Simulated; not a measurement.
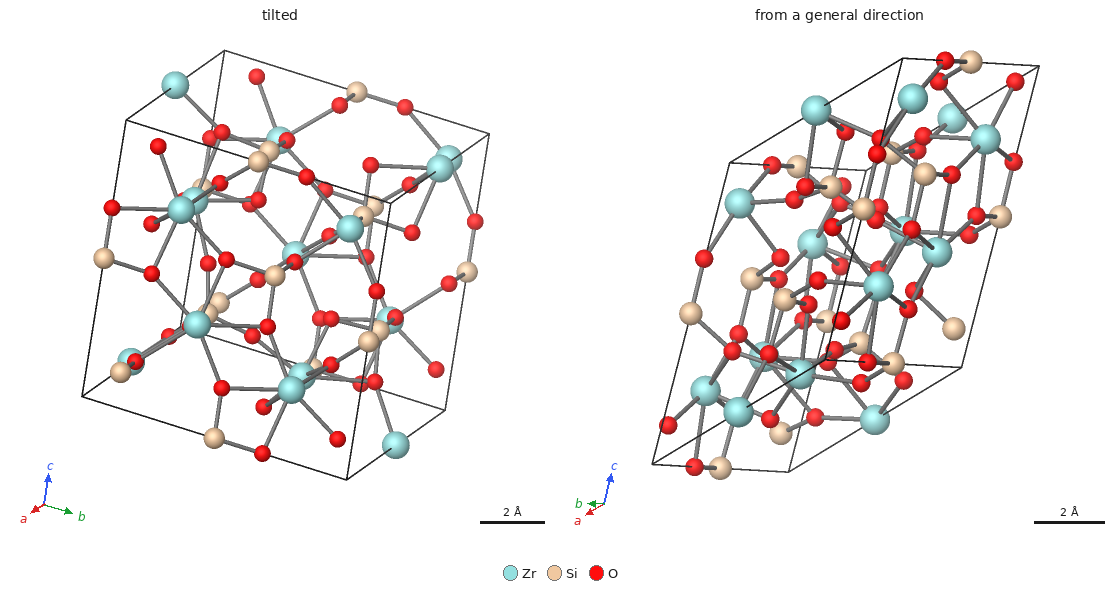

An orthographic ball-and-stick view of the structure, slightly off an axis and from a general direction. Atoms at the boundary of the supercell (the box) are drawn once for each face, edge or corner they touch. The host is ZrSiO$_{4}$, in a cell of 48 sites, and the cell carries a charge of -3.

**What imperfection does the supercell contain?**

A zirconium vacancy. Around the empty site lie eight O at about 2.2 to 2.5 Å.

Computational set-up: DFT PBE, scalar-relativistic, plane waves, PAW, wavefunction cutoff 420 eV, k-point mesh 2×2×2, Gaussian smearing of 0.01 eV, collinear spins.

**Does the cell have a net magnetic moment?**

Yes, 1.0 μB in the cell.

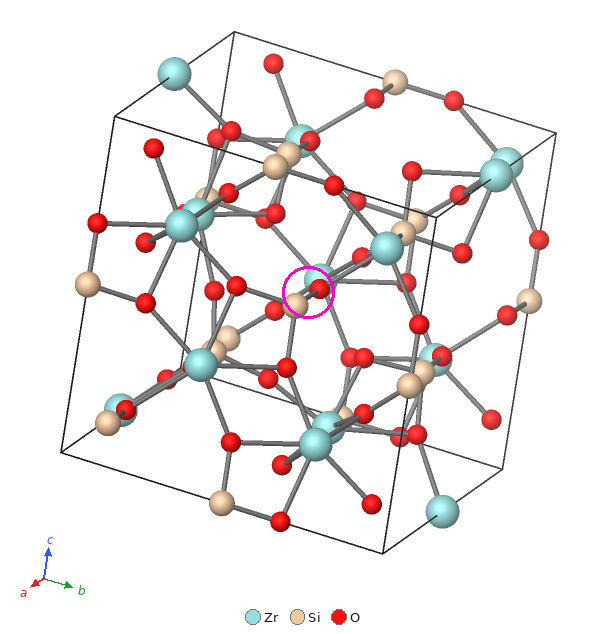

The same cell with a ring at the defect's site.

The atoms were relaxed in the host's cell with DFT PBE, scalar-relativistic, plane waves, PAW.

Run time: the PBE relaxation behind this (47 atoms in its input) took 1.7 min of wall time on 4 threads of Arm Neoverse V2, with a peak memory of 2.5 GiB. The machine was shared, so the time is rough. The program was a development build.
